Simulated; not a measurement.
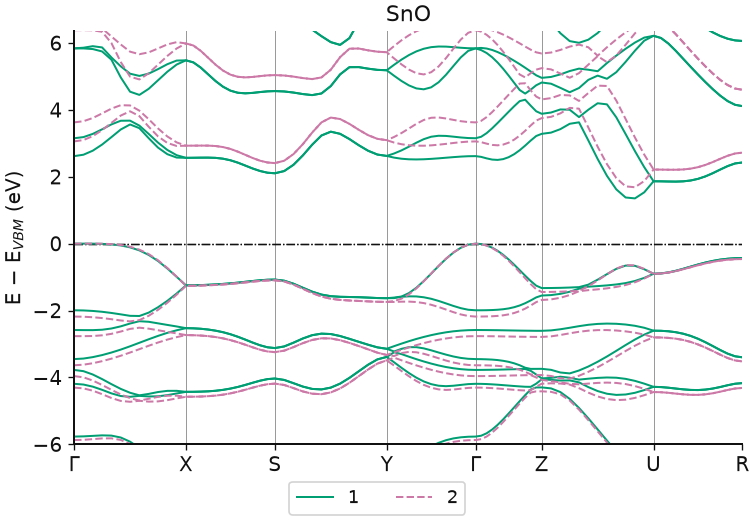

Band structures of SnO, space group Pmn2_1, 4 atoms in the cell (a = 3.36 Å, b = 5.67 Å, c = 4.22 Å, α = 90.00°, β = 90.00°, γ = 90.00°), by two methods on the same cell. Each is counted from its own valence-band top.

Q: Which curve is which? The methods: r2SCAN, LDA.

A: 1 is LDA; 2 is r2SCAN. LDA gives a gap of 1.35 eV along the path and r2SCAN gives a gap of 1.69 eV along the path.

Settings. LDA: all-electron LAPW, no spin polarisation, no spin-orbit coupling, 8×5×6 k mesh, Fermi-Dirac smearing of 0.05 eV. r2SCAN: all-electron LAPW, no spin polarisation, no spin-orbit coupling, 8×5×6 k mesh, Fermi-Dirac smearing of 0.05 eV.

In reduced coordinates of the cell that was run, X is (−0.5, 0, 0), S is (−0.5, 0, −0.5), Y is (0, 0, −0.5), Z is (0, −0.5, 0), U is (−0.5, −0.5, 0) and R is (−0.5, −0.5, −0.5). The cell is at −3 GPa in r2SCAN and −5 GPa in LDA. LDA, GGA and most meta-GGA functionals understate gaps. The usual form of SnO is litharge (tetragonal).

Wall-clock times with 4 atoms in the input: LDA band structure, 40 s; r2SCAN band structure, 43 s. They ran on 2 threads of Intel Xeon 6975P-C (Granite Rapids). This isn't a like-for-like benchmark. The hosts were shared with other jobs. The program was a development build.
